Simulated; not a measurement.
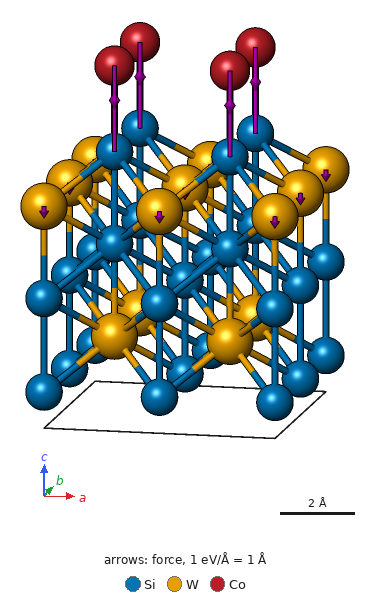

Starting geometry of a slab of composition CoSi4W2 (cut from the I4/mmm phase) with the computed forces as purple arrows. Style: ball-and-stick. Shown: the 2 × 2 repeat of the cell, outlined in the plane, without the vacuum, slightly off an axis.

Case: Co put at a top Si site. The slab is the (0 0 1) face of Si2W with Co on it. 3 atoms are held fixed.

These are results of DFT PBEsol, scalar-relativistic, plane waves, PAW, not measurements. Settings: plane-wave cutoff 420 eV; k-point mesh 9 × 9 × 1; occupations gaussian; smearing width 0.1 eV; collinear spin; dipole correction; atoms relaxed in a fixed cell; force threshold 0.03 eV/Å; at most 70 steps.

What follows when this structure is relaxed?

It isn't relaxed: the largest force vector, on a Si atom, is 1.68 eV/Å. The atoms end up moving mostly along the starting forces (cosine between the two patterns 0.87). Over 4 geometry steps the energy falls by 0.195 eV per cell of the calculation. Largest force component left free by the constraints: 1.7 eV/Å at the start, 0.0047 eV/Å at the end. The Co atom moves most: 0.16 Å along the normal (−c). Largest moves by element: Co 0.16 Å, Si 0.08 Å. W stays in place. The lattice vectors keep their values. Some distances before and after: Co–Si 2.380 → 2.137 Å, Si–Si 2.543 → 2.609 Å, Si–W 2.590 → 2.633 Å, Si–W 2.557 → 2.571 Å. Bond angles that change, for instance: W–Si–W 121.9° → 118.7°.

Limits of the set-up: the periodic images lie only 3.2 Å apart, so the values are limited by the cell's size.

Time and hardware: the PBEsol relaxation behind this (7 atoms in its input) took 1.8 min of wall time on one thread of Intel Xeon 6975P-C (Granite Rapids), with a peak memory of 0.7 GiB. Command: `dft run input.yaml --threads 1 --pin off --max-ram 2560MiB --backend cpu --events-out ev --progress --plain --runs-dir out`. The host was shared, and the program was a development build.
